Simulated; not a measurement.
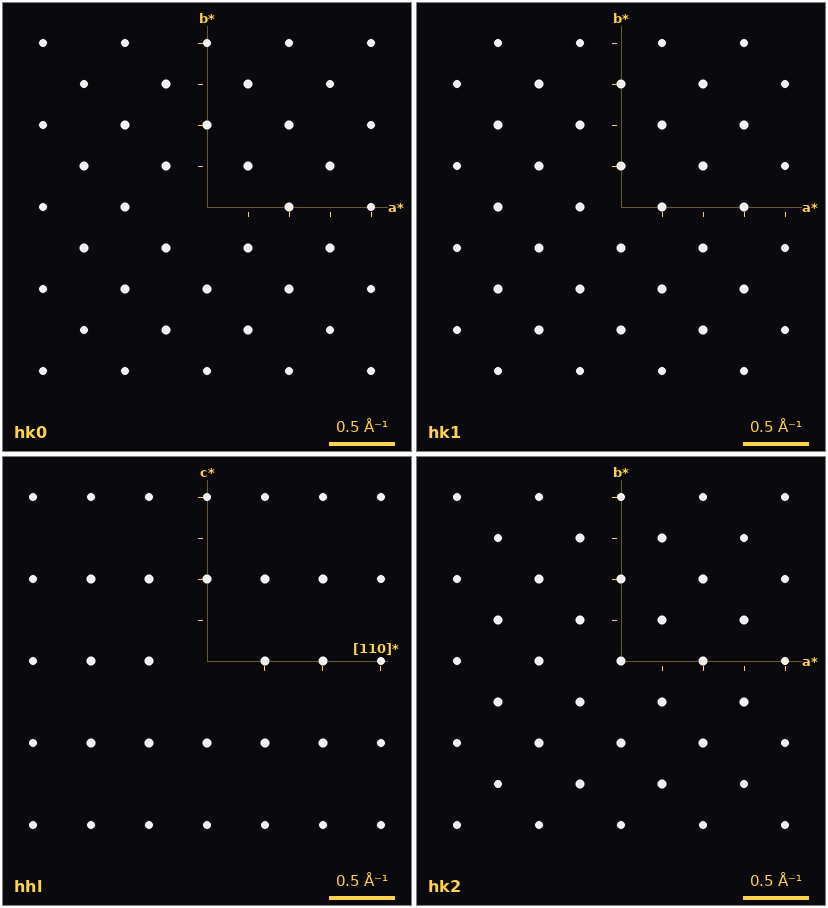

Four undistorted layers of reciprocal space, calculated for a single crystal (neutrons, kinematic |F|², B = 0.5 Å²). Tick marks count the reciprocal lattice steps of the conventional cell along each axis.

### What cell do the layers give?

a* = 0.315, b* = 0.315, c* = 0.315 Å⁻¹; the cell is cubic with a = 3.17 Å.

### List the systematic absences.

Reflections are present only under these conditions. hkl: h + k + l = 2n; hk0: h + k = 2n; hhl: l = 2n; h00: h = 2n. The lattice is body-centred (I).

### Which space groups fit?

The intensities have Laue symmetry m-3m (the hk0 layer shows 4mm, hk1 shows 4mm). With these conditions the candidates are I432 (No. 211), I-43m (No. 217), Im-3m (No. 229). Diffraction geometry alone does not choose among them; the structure has Im-3m. The compound is W. Structure: the geometry relaxed with DFT, PAW plane waves, r2scan.

The run behind this needed 6.2 s of wall time on 2 threads of AMD EPYC 9R45 (Zen 5), with a peak memory of 0.42 GiB. The host was shared with other jobs. The program was a development build.
